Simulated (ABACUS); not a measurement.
**TiAl: 7 runs along one coordinate**

System: TiAl (Pm-3m, 2 atoms in the cell).
Method: Kohn-Sham DFT of a periodic cell, PBE, PseudoDojo NC SR 0.4.1 PBE standard, no spin polarisation (ABACUS 3.10.1).

The 7 runs differ only in the geometry, by an even scaling of the cell at fixed fractional positions. The structure derives from a Materials Project entry.

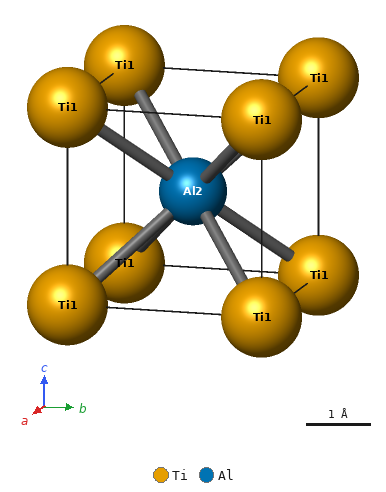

Figure 1. The structure of run 4 (ball-and-stick view of the cell of the calculation, seen slightly off an axis; atoms are numbered from 1 in the order of the input).

**The input of run 4**
```
INPUT_PARAMETERS
suffix              TiAl
calculation         scf
basis_type          lcao
pseudo_dir          ./
orbital_dir         ./
symmetry            1
dft_functional      pbe
ecutwfc             100
pseudo_rcut         10
nspin               1
nbands              12
ks_solver           genelpa
smearing_method     fd
smearing_sigma      0.00367493
scf_thr             1e-07
scf_nmax            100
mixing_type         broyden
mixing_beta         0.7
cal_force           1
cal_stress          1
out_mul             1
```

**File STRU of run 4**
```
ATOMIC_SPECIES
Ti 47.8670 Ti.upf
Al 26.9815 Al.upf

NUMERICAL_ORBITAL
Ti_confined-atom_7au_3s2p2d1f.orb
Al_confined-atom_8au_2s2p1d.orb

LATTICE_CONSTANT
1.8897261246

LATTICE_VECTORS
3.1790640000 0.0000000000 0.0000000000
0.0000000000 3.1790640000 0.0000000000
0.0000000000 0.0000000000 3.1790640000

ATOMIC_POSITIONS
Direct

Ti
0.0
1
0.0000000000 0.0000000000 0.0000000000 1 1 1

Al
0.0
1
0.5000000000 0.5000000000 0.5000000000 1 1 1
```

**File KPT of run 4**
```
K_POINTS
0
Gamma
8 8 8 0 0 0
```

Command:
```bash
OMP_NUM_THREADS=1 mpirun -np 4 abacus > log
```

Run 5 differs from it as follows:
```diff
-3.1790640000 0.0000000000 0.0000000000
-0.0000000000 3.1790640000 0.0000000000
-0.0000000000 0.0000000000 3.1790640000
+3.2001180175 0.0000000000 0.0000000000
+0.0000000000 3.2001180175 0.0000000000
+0.0000000000 0.0000000000 3.2001180175
```

**Results, with one run withheld**

```csv
run,volume per atom (Å³),"free energy per atom, from the lowest run given (meV)",pressure (GPa)
1,15.101,32.52,9.61
2,15.422,16.25,6.68
3,15.743,5.58,3.99
4,16.065,0.00,1.61
5,16.386,?,?
6,16.707,2.22,−2.61
7,17.028,9.26,−4.40
```

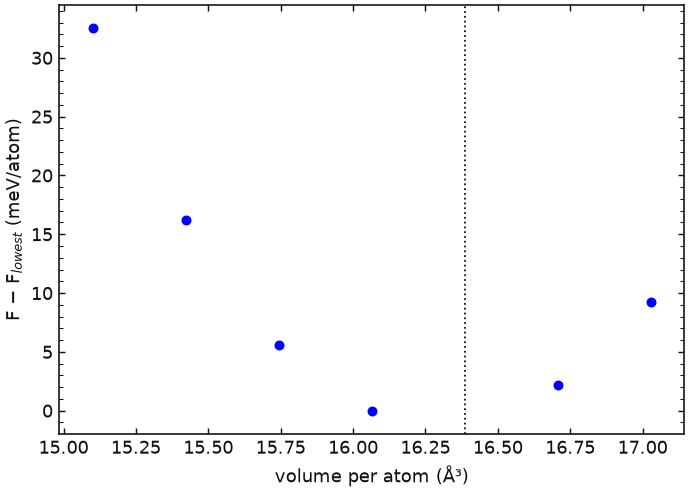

Figure 2. Free energy per atom of the runs given; the dotted line marks run 5.

Fit the runs given and predict run 5.

A cubic polynomial in V^(−2/3) (the Birch–Murnaghan form), fitted to the 6 runs given, misses them by at most 0.02 meV per atom. With x = V^(−2/3) − 0.15757 Å⁻², it reads F = 0.88754 + 2047.8 x + 5.134e+05 x² − 2.2182e+05 x³ (meV per atom). At run 5 it gives −0.98 meV per atom, and the run itself gives −1.03. The slope of the fit gives a pressure −dF/dV of −0.59 GPa there, and the run prints −0.56 GPa. The fit has its minimum at 16.296 Å³ per atom, where V d²F/dV² gives 109 GPa: the bulk modulus at this level, since symmetry fixes the shape and the positions.

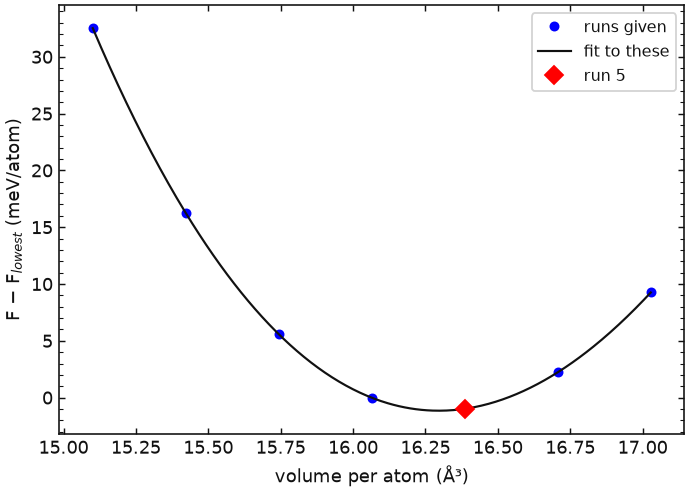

Figure 3. The fit and the withheld run.

**Some lines of the output (run 5)**
```
[...]
 E_Fermi        0.8453365344         11.5013935951
 E_Fermi        0.8043121849         10.9432286861
 E_Fermi        0.8368373785         11.3857566470
 E_Fermi        0.8245919872         11.2191495512
 E_Fermi        0.8253841107         11.2299269439
 E_Fermi        0.8254190518         11.2304023421
 E_Fermi        0.8254117887         11.2303035225
 E_Fermi        0.8254119088         11.2303051569
 E_KS(sigma->0) -123.3749601899      -1678.6024491056
 E_Fermi        0.8254117669         11.2303032255
 final etot is -1678.6141169 eV
 EFERMI = 11.230303225 eV
 TOTAL-PRESSURE: -5.649118 KBAR
 !FINAL_ETOT_IS -1678.6141168869698959 eV
```

Notes: Points of doubt noted for this run: home made orbitals.

Wall times with 2 atoms in the input: PBE equation of state (6 runs), 4.5 to 4.9 s each; PBE single point, 5 s. They ran on 4 MPI ranks of Intel Xeon at 2.6 GHz (Ice Lake). This isn't a like-for-like benchmark. The hosts were shared, so the times are rough.
